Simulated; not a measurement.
## Geometry relaxation of C (part 1 of 3)

The run: geometry relaxation of C (4 atoms in the cell). Method and program: DFT PBE+D3(BJ), scalar-relativistic, plane waves, PAW, no spin polarisation.

The structure derives from a Materials Project entry.

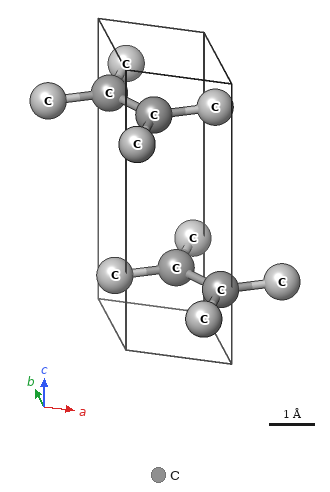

**Figure 1.** The input geometry (ball-and-stick view of the cell of the calculation, seen at an oblique angle; neighbours outside the cell are drawn fainter). Near neighbours in the crystal (not all of them lie inside the picture): C has 3 C at 1.42 Å.

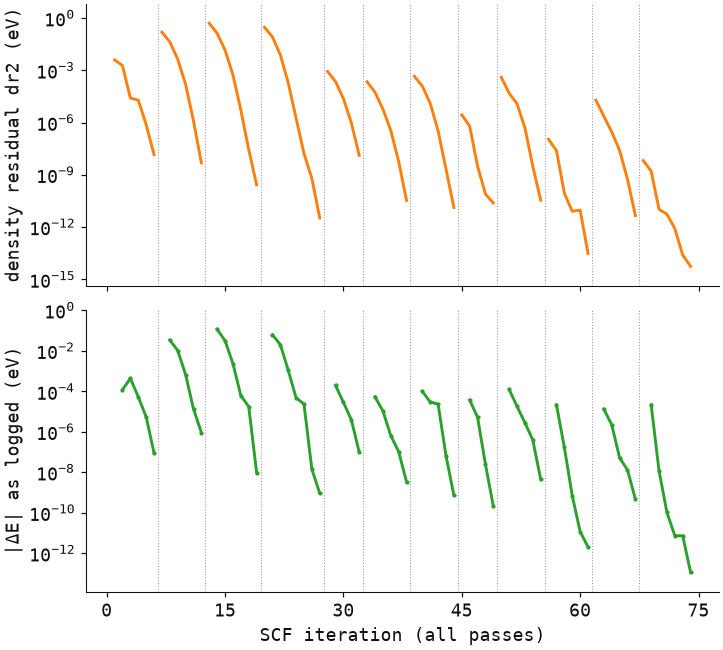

**Figure 2.** Convergence of the self-consistent field: density residual dr2 and size of the energy change against the SCF iteration. The dotted lines part the SCF passes of the relaxation: geometry steps, rejected trials and re-solves on a re-selected basis. The 12 passes take 5 to 8 iterations each, 74 in all.

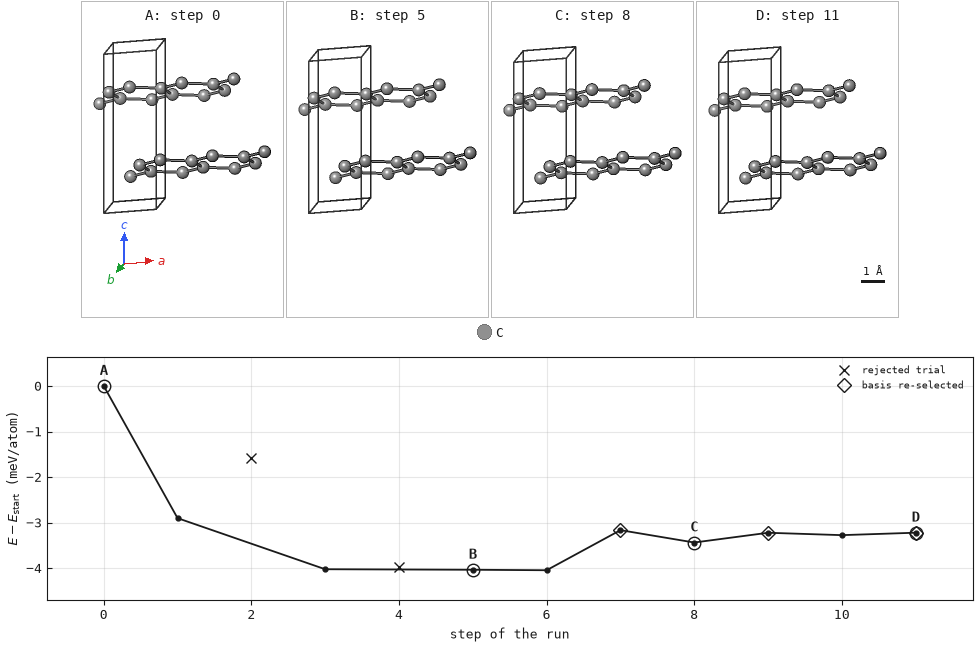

**Figure 3.** Frames of the relaxation (ball-and-stick view of the cell of the calculation, repeated 3 × 2 × 1, seen at an oblique angle) above the curves, on which the letters mark them (the first geometry is step 0 here and step 1 in the log).

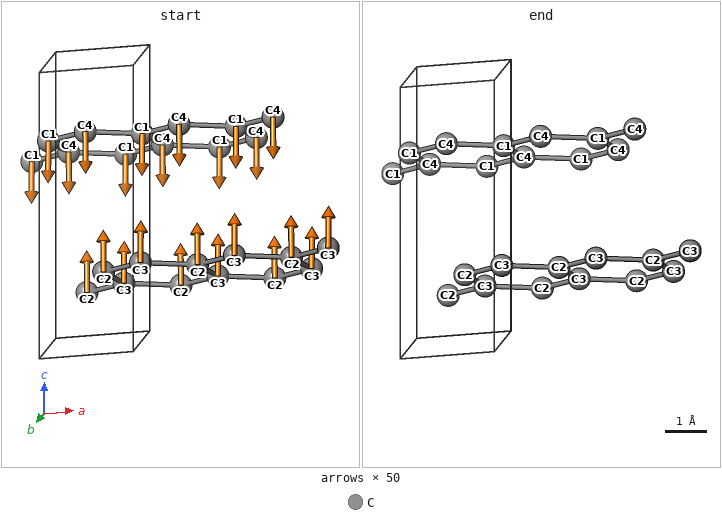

**Figure 4.** Before (left) and after (right) the relaxation, at one scale (ball-and-stick view of the cell of the calculation, repeated 3 × 2 × 1, seen at an oblique angle). The orange arrows give the displacements (without the part carried along by the change of the cell), magnified 50 times. The largest moves relative to the cell, 0.021 Å, are those of C1, C2, C3 and C4. The drawn cell changes as follows: a = b 2.456 → 2.465 Å (+0.3 %), c 7.173 → 6.803 Å (−5.2 %); the volume changes by −4.5 %. Among the contacts that change: C1–C4 1.418 → 1.423 Å. The space group (tolerance 0.01 Å) goes from Cmme (No. 67) to Fmmm (No. 69). After 8 geometry steps the energy has fallen by 3.3 meV per atom. The largest force component goes from 0.025 to under 0.0001 eV/Å. Pressure: 2.65 GPa at the start and −0.01 GPa at the end. The line search rejected the trial steps at points 2, 4 (counted from 0) and went back. 2 further SCFs at an unchanged geometry re-selected the plane-wave basis for the new cell. The energy change given includes the shifts at the re-selections in mid-walk, which come without any move. A last SCF at the same geometry on a re-selected plane-wave basis shifts the energy by +0.1 meV per atom. (Atoms are counted from 1 in the order of the input.)

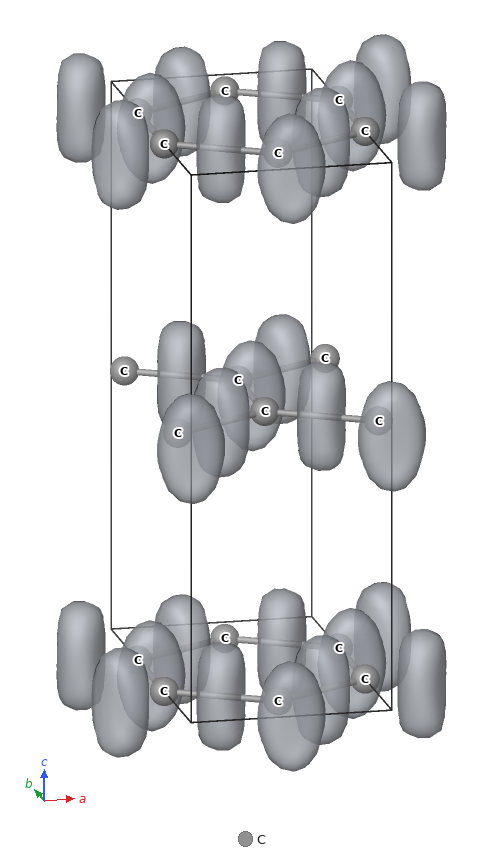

**Figure 5.** Isosurface of the ELF at 0.8 (grey), seen slightly off an axis. Core shells and regions of very low density are left out. Sticks mark near contacts. The outline is the cell set on symmetry axes. The ELF exceeds this value in twelve regions between bonded C–C atoms (shared pairs), counted in one cell of 8 atoms.  Values along some short contacts: C–C (1.42 Å): the ELF peaks at about 0.95 between the atoms (localised, shared-pair bonding). The plotted fields are those of the smooth pseudo-waves, so they aren't physical inside the PAW spheres.

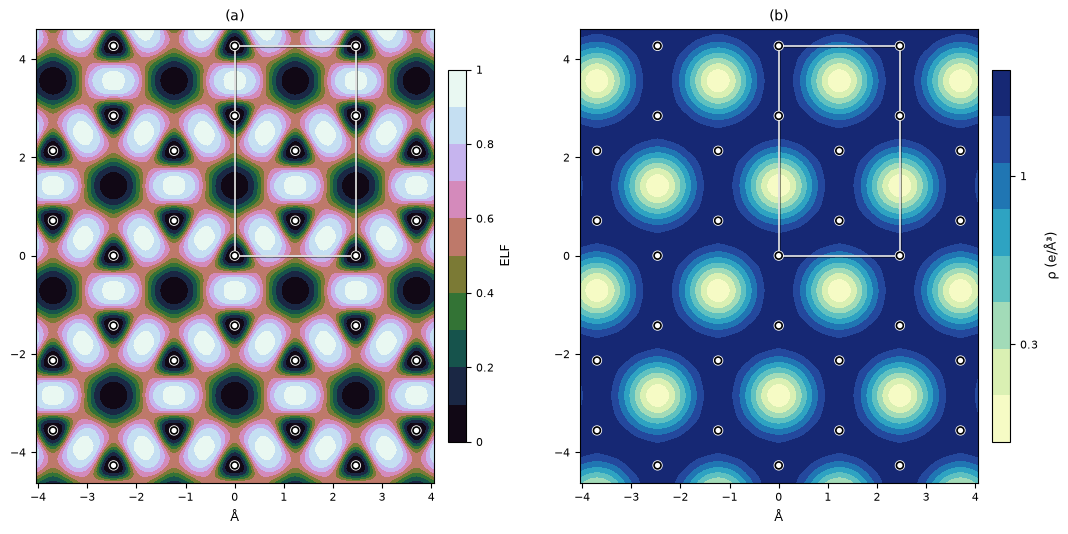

**Figure 6.** (a) ELF; (b) valence pseudo-density on the (001) plane of the conventional cell. Circles mark the nuclei in the plane (C). The plane passes through C nuclei. C–C (1.42 Å): the density is about 2 e/Å³ at the midpoint; the ELF peaks at about 0.95 between the atoms (a shared electron pair). Away from the nuclei the density in this plane falls to 0.15 e/Å³ at its lowest.

The input and output of the run follow.

## The input
```yaml
crystal:
  lattice:
    - [1.22804797, -2.12706182, 0.0]
    - [1.22804797, 2.12706182, 0.0]
    - [0.0, 0.0, 7.17326776]
  atoms:
    - { symbol: C, position: [0.08337946, 0.91662054, 0.7531376] }
    - { symbol: C, position: [0.58337946, 0.41662054, 0.2468624] }
    - { symbol: C, position: [0.91662054, 0.08337946, 0.2468624] }
    - { symbol: C, position: [0.41662054, 0.58337946, 0.7531376] }
basis:
  ecutwfc: 420
kpoints:
  mp_grid: { grid: [21, 21, 6] }
hamiltonian:
  xc: pbe
  dispersion: d3bj
scf:
  occupations: { method: gaussian, width: 0.1 }
output:
  forces: true
  stress: true
  eigenvalues: true
  write_density: true
  write_potential: true
  elf: true
  volumetric_format: npy
relax:
  adjacent_minimum: "off"
  f_tol: 0.005
  max_steps: 80
  cell: { stress_tol: 0.05 }
```

Launch command:
```bash
dft run input.yaml --threads 1 --pin off --max-ram 3072MiB --backend cpu --events-out ev --progress --plain --runs-dir out
```

## Log
```
Engine: dft, x86_64-unknown-linux-gnu
Pseudopotentials: kind: paw
Pseudopotential: C, paw, valence charge 4, recommended cutoff 420 eV (normal), C.paw
Functional definition: PBE
  parameter kappa = 0.804
  parameter beta = 0.06672455060314922
  exchange = pbe_x(kappa = kappa, mu = beta*pi^2/3)
  correlation = pbe_c(beta = beta)
Crystal: 4 atoms, lattice volume = 37.475 Å³
Basis set: ecut = 420 eV, 713 PW (Γ), exchange–correlation on 36×36×96 points (8 copies of the dense FFT grid, shifted against one another)
Bands: 12, of which v1, the nominal top of the filled ones, is band 8 counted from 1 (7 counted from 0)
Symmetry: 8 space group operations
Space group: Cmme (ITA 67), of the structure as read, at distance tolerance 3.3e-5 Å
k-points: 484 of 2646
Non-local potential: C, projectors of the file, l = 0: 2, l = 1: 2, l = 2: 1
PAW form: soft (Blöchl's): semilocal exchange-correlation on the pseudo side does not see the compensation charge
PAW one-centre angular grid: C, 110 points (default); XC on 64 Gauss nodes
Initial density: superposition of atomic densities (neutral atoms: chi_scale 0, normalization atom), corrected by the library's trained network
Initial wavefunctions: pseudopotential atomic-orbital guess
Functional: x = pbe(κ = 0.804, μ = 0.2195149727645171), c = pbe(β = 0.06672455060314922)
SCF iter   1: F=—  HF=-1004.322536 eV  |F-HF|=—  |Δ(HF+E_count)|=         —  Δρ=3.01e-3  dr2=4.02e-3  ethr=1.77e-3  ⟨swp⟩=5.5  Hψ=32290  notcnv=0
preconditioner: auto → none  [metal: Δε(μ)=0.024 eV  Ē_g=15.724 eV  σ=0.100 eV  W_gap=0.13  n_scr=4 (ndim 8)  ℏωp=24.3 eV  f_vac=0.055  D(μ)=0.06/eV (n_scr^D=0)  sad-step TF]
SCF iter   2: F=—  HF=-1004.322417 eV  |F-HF|=—  |Δ(HF+E_count)|=   1.19e-4  Δρ=1.84e-3  dr2=1.89e-3  ethr=2.51e-5  ⟨swp⟩=1.2  Hψ=10072  notcnv=0
SCF iter   3: F=—  HF=-1004.321978 eV  |F-HF|=—  |Δ(HF+E_count)|=   4.39e-4  Δρ=3.34e-4  dr2=2.57e-5  ethr=1.18e-5  ⟨swp⟩=2.2  Hψ=9757  notcnv=0
SCF iter   4: F=—  HF=-1004.322031 eV  |F-HF|=—  |Δ(HF+E_count)|=   5.33e-5  Δρ=1.04e-4  dr2=1.97e-5  ethr=1.61e-7  ⟨swp⟩=2.5  Hψ=9882  notcnv=0
SCF iter   5: F=—  HF=-1004.322026 eV  |F-HF|=—  |Δ(HF+E_count)|=   5.47e-6  Δρ=2.84e-5  dr2=7.80e-7  ethr=1.23e-7  ⟨swp⟩=2.1  Hψ=7821  notcnv=0
SCF iter   6: F=-1004.322025 eV  HF=-1004.322025 eV  |F-HF|=2.17e-9  |Δ(HF+E_count)|=   8.99e-8  Δρ=5.53e-6  dr2=1.46e-8  ethr=6.25e-10  ⟨swp⟩=10.2  Hψ=42680  notcnv=0
SCF 1 converged in 6 iterations: F = -1004.322025 eV  dr2 = 1.46e-8
  greatest PAW one-centre occupation: 0.675 electrons in one spin orbital (limit 2), on the C atom at site 3 (counted from 0), in its partial waves of l = 0
relax step   1: F+E_penalty+E_count = -1004.32202544 eV  Δ(F+E_penalty+E_count) = +0.000e0 eV  max|allowed force component| = 2.476e-2 eV/Å  Δτ_max = 0.0000 Å  P = +2.654 GPa  Ω = 37.475 Å³  (6 SCF iters, dr2 threshold 1.00e-7 eV, accepted)
Crystal: 4 atoms, lattice volume = 36.637 Å³
Basis set: ecut = 420 eV, 689 PW (Γ), exchange–correlation on 36×36×96 points (8 copies of the dense FFT grid, shifted against one another)
Initial density: handed on by an earlier stage of this run
Initial wavefunctions: those handed on with the density
iter 1 solved again at ethr=9.75e-4 eV; its pass at ethr=3.10e-3 eV (dr2=1.56e-1 eV) is discarded
SCF iter   1: F=—  HF=-1004.378709 eV  |F-HF|=—  |Δ(HF+E_count)|=         —  Δρ=2.30e-2  dr2=1.58e-1  ethr=9.75e-4  ⟨swp⟩=1.0  Hψ=48775  notcnv=0
preconditioner: auto → none  [metal: Δε(μ)=0.056 eV  Ē_g=15.703 eV  σ=0.100 eV  W_gap=0.31  n_scr=4 (ndim 8)  ℏωp=24.5 eV  f_vac=0.034  D(μ)=0.04/eV (n_scr^D=0)]
SCF iter   2: F=—  HF=-1004.344711 eV  |F-HF|=—  |Δ(HF+E_count)|=   3.40e-2  Δρ=7.89e-3  dr2=4.36e-2  ethr=9.75e-4  ⟨swp⟩=2.5  Hψ=10701  notcnv=0
SCF iter   3: F=—  HF=-1004.334288 eV  |F-HF|=—  |Δ(HF+E_count)|=   1.04e-2  Δρ=5.59e-3  dr2=4.42e-3  ethr=2.73e-4  ⟨swp⟩=2.1  Hψ=9814  notcnv=0
SCF iter   4: F=—  HF=-1004.333619 eV  |F-HF|=—  |Δ(HF+E_count)|=   6.69e-4  Δρ=1.20e-3  dr2=1.59e-4  ethr=2.76e-5  ⟨swp⟩=2.0  Hψ=9473  notcnv=0
SCF iter   5: F=—  HF=-1004.333632 eV  |F-HF|=—  |Δ(HF+E_count)|=   1.35e-5  Δρ=1.21e-4  dr2=1.25e-6  ethr=9.92e-7  ⟨swp⟩=2.4  Hψ=9521  notcnv=0
SCF iter   6: F=-1004.333633 eV  HF=-1004.333633 eV  |F-HF|=2.40e-9  |Δ(HF+E_count)|=   9.18e-7  Δρ=6.06e-6  dr2=4.86e-9  ethr=2.50e-9  ⟨swp⟩=10.8  Hψ=46470  notcnv=0
SCF 2 converged in 6 iterations: F = -1004.333633 eV  dr2 = 4.86e-9
  greatest PAW one-centre occupation: 0.673 electrons in one spin orbital (limit 2), on the C atom at site 3 (counted from 0), in its partial waves of l = 0
relax step   2: F+E_penalty+E_count = -1004.33363335 eV  Δ(F+E_penalty+E_count) = -1.161e-2 eV  max|allowed force component| = 1.726e-2 eV/Å  Δτ_max = 0.0625 Å  P = +0.706 GPa  Ω = 36.637 Å³  energy of the carried Pulay correction = +2.728e-3 eV  (6 SCF iters, dr2 threshold 4.00e-7 eV, accepted)
Crystal: 4 atoms, lattice volume = 35.585 Å³
Basis set: ecut = 420 eV, 665 PW (Γ), exchange–correlation on 36×36×96 points (8 copies of the dense FFT grid, shifted against one another)
```

Run time: a run of the PBE+D3(BJ) cell relaxation behind this (4 atoms in its input) took 3.3 min on one thread of Arm Neoverse V1. The host was shared, so the time is rough. The program was a development build.
